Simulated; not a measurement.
A periodic structure is given below.

```yaml
crystal:
  lattice:
    - [0.00000, -6.20647, 0.00000]
    - [5.37496, 3.10324, 0.00000]
    - [0.00000, 0.00000, 9.32455]
  atoms:
    - { symbol: Pt, position: [0.99858, 0.51068, 0.74246] }
    - { symbol: Pt, position: [0.99828, 0.48764, 0.25781] }
    - { symbol: Pt, position: [0.33332, 0.17264, 0.74313] }
    - { symbol: Pt, position: [0.33308, 0.16030, 0.25713] }
    - { symbol: Pt, position: [0.66372, 0.83776, 0.74326] }
    - { symbol: Pt, position: [0.66345, 0.82548, 0.25704] }
    - { symbol: S, position: [0.66619, 0.50540, 0.87330] }
    - { symbol: S, position: [0.66631, 0.49270, 0.38510] }
    - { symbol: S, position: [0.99859, 0.16595, 0.87282] }
    - { symbol: S, position: [0.99817, 0.15255, 0.39102] }
    - { symbol: S, position: [0.33082, 0.83787, 0.87329] }
    - { symbol: S, position: [0.33028, 0.82467, 0.38511] }
    - { symbol: S, position: [0.99835, 0.83192, 0.12761] }
    - { symbol: S, position: [0.99848, 0.84583, 0.60911] }
    - { symbol: S, position: [0.33059, 0.49256, 0.12695] }
    - { symbol: S, position: [0.33043, 0.50556, 0.61517] }
    - { symbol: S, position: [0.66592, 0.16016, 0.12703] }
    - { symbol: S, position: [0.66663, 0.17353, 0.61523] }
    - { symbol: H, position: [0.00000, 0.00000, 0.00000] }
```

Describe what this structure looks like.

Composition: HPt6S12. The cell comprises 1 formula unit: 1 H, 6 Pt, 12 S. The polyhedra are PtS6 octahedra; they share edges. Each Pt has six S in a distorted octahedral arrangement at 2.38 to 2.46 Å. H is coordinated by two S in a linear arrangement at 1.57 to 1.58 Å. The contacts within bonding distance build HPt6S12 layers parallel to (001).

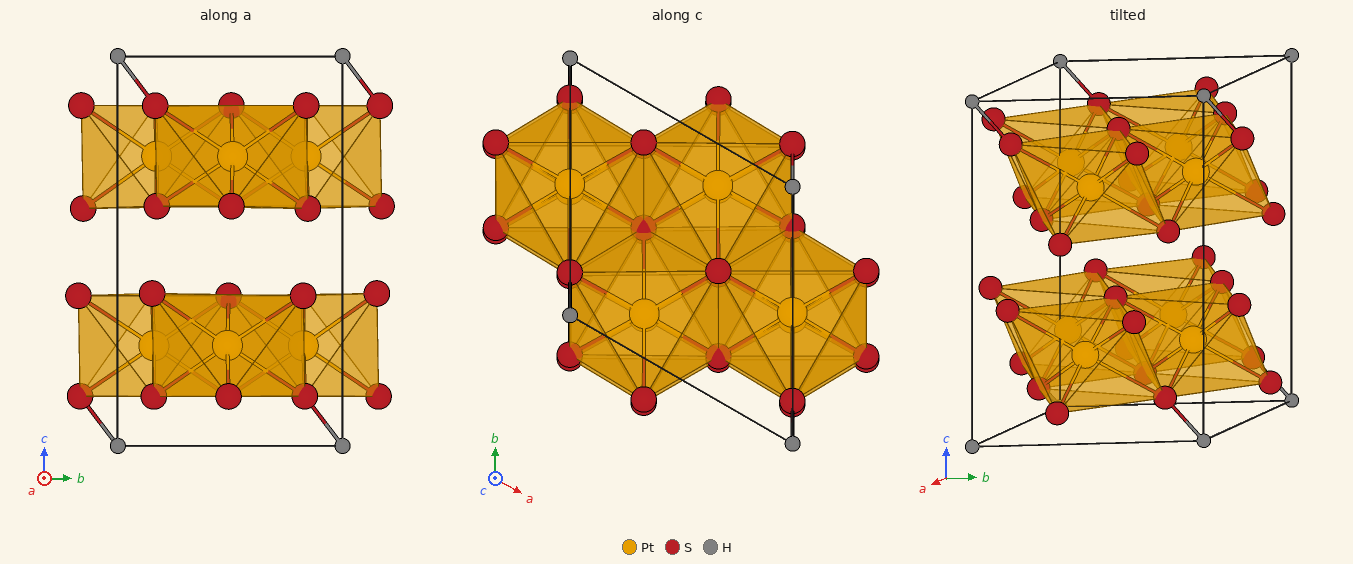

Polyhedral drawing of the structure, looking along the a axis, along the c axis and slightly off an axis. The frame is the simulation cell; atoms at its boundary are shown with their periodic copies. A few atoms beyond the faces are included.

It goes back to a structure as deposited in the Crystallography Open Database, repeated into a supercell with a point defect put in. Later steps of the study changed the cell or its atoms. The atoms were relaxed in a fixed cell with the program, DFT PBE+D3(BJ), scalar-relativistic, plane waves, PAW.

The PBE+D3(BJ) relaxation behind this (19 atoms in its input) took 5.8 min (wall time) on 4 threads of Arm Neoverse V1, with a peak memory of 1.4 GiB. Command: `dft run input.yaml --threads 4 --pin off --max-ram 8192MiB --backend cpu --events-out ev --progress --plain --runs-dir out`. The host was shared, so the time is rough. The program was a development build.
